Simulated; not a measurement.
A periodic structure is given below.

```
Ge Sb Te
1.0
     4.41182    0.00000    0.00000
    -2.20591    3.82075    0.00000
     0.00000    0.00000   16.25078
Ge Sb Te
2 2 5
Direct
  0.00000 0.00000 0.33811
  0.00000 0.00000 0.66189
  0.33333 0.66667 0.11669
  0.66667 0.33333 0.88331
  0.00000 0.00000 0.00000
  0.33333 0.66667 0.78106
  0.66667 0.33333 0.21894
  0.33333 0.66667 0.42068
  0.66667 0.33333 0.57932
```

Q: What does this file describe?

A: The solid is Ge2Sb2Te5. The space group is P-3m1 (No. 164); the lattice is primitive hexagonal. With Z = 1, the cell contains 2 Ge, 2 Sb, 5 Te. The Ge atoms are each bonded to six Te in a distorted octahedral arrangement at 2.88 to 3.20 Å. Sb is surrounded by six Te in an octahedral arrangement at 3.04 to 3.18 Å. Te takes three kinds of site: 1a with six Sb in an octahedral arrangement at 3.18 Å; 2d with three Ge and three Sb in an octahedral arrangement (3.20 Å to Ge, 3.04 Å to Sb); 2d with three Ge in a trigonal pyramidal arrangement at 2.88 Å. The contacts within bonding distance build Ge2Sb2Te5 layers parallel to (001).

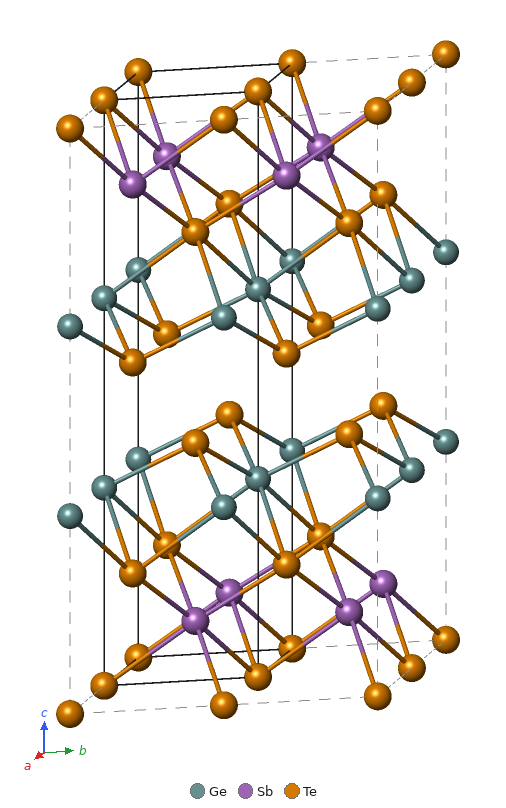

Crystal structure, ball-and-stick style, seen slightly off an axis. Shown are 2×2×1 repeats of the conventional unit cell, one of them outlined in solid lines. Colours: germanium teal, antimony purple, tellurium orange.

Its origin is a structure listed in the Materials Project. The cell was then strained or its atoms displaced on purpose. It went into a calculation with the program.

The PBEsol single point behind this (9 atoms in its input) needed 35 s on 2 threads of AMD EPYC 7R43 (Zen 3), with a peak memory of 1.3 GiB. Launch command: `dft run input.yaml --threads 2 --pin off --max-ram 5120MiB --backend cpu --events-out ev --progress --plain --runs-dir out`. The host was shared with other jobs. The program was a development build.
